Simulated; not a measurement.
Consider GaSb.

```
CELL_PARAMETERS angstrom
3.11180 0.00000 0.00000
0.00000 5.35001 0.00000
0.00000 0.00000 5.78663
ATOMIC_POSITIONS crystal
Sb 0.00000 0.00000 0.50000
Sb 0.50000 0.50000 0.00000
Ga 0.00000 0.00000 0.00000
Ga 0.50000 0.50000 0.50000
```

Space group Immm; a cell that goes back to a database of computed crystals (as listed there, or changed since), not necessarily the ambient phase.

Level of theory: Kohn-Sham DFT of a periodic cell, HSE06 form with a typed share of exact exchange, built-in PAW.

What will maps of the valence pseudo-density and electron localisation function show?

Sb–Sb (3.11 Å): ρ is about 0.24 e/Å³ halfway; the ELF is about 0.45 at the midpoint.
Ga–Sb (3.09 Å): ρ at the midpoint is about 0.2 e/Å³; the ELF is about 0.45 at the midpoint; no localised pair shows between them.

Does the calculation make it a metal, or give it a gap?

It is gapless in this calculation (a metal or semimetal).

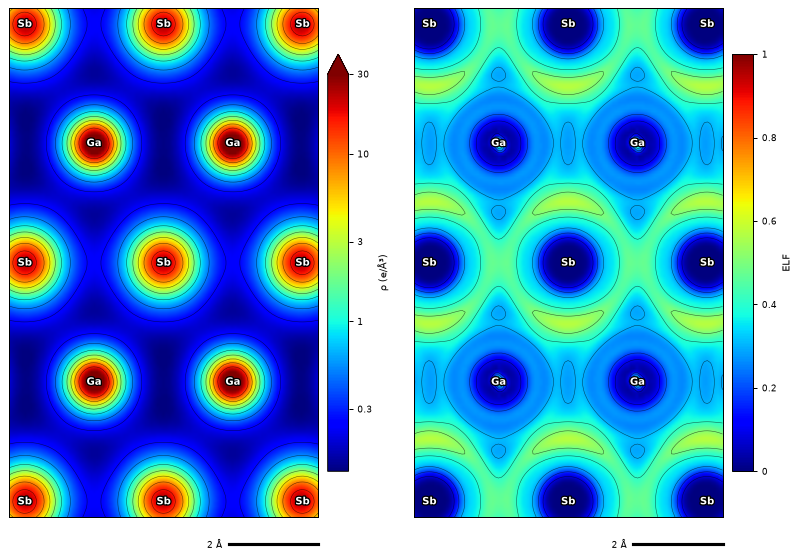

Computed valence pseudo-density and electron localisation function on the (001) plane of the conventional cell, in this order. 

The density is the valence pseudo-density of a PAW calculation; it isn't the true density close to the nuclei.

Timing: a run of the calculation behind this (2 atoms in its input) took 31 s (wall time) on 2 threads of Intel Xeon Platinum 8223CL (Skylake/Cascade Lake), with a peak memory of 1.3 GiB. The command was `dft run input.yaml --threads 2 --pin off --max-ram 5632MiB --backend cpu --events-out ev --progress --plain --runs-dir out`. The host was shared, so the time is rough. The program was a development build.
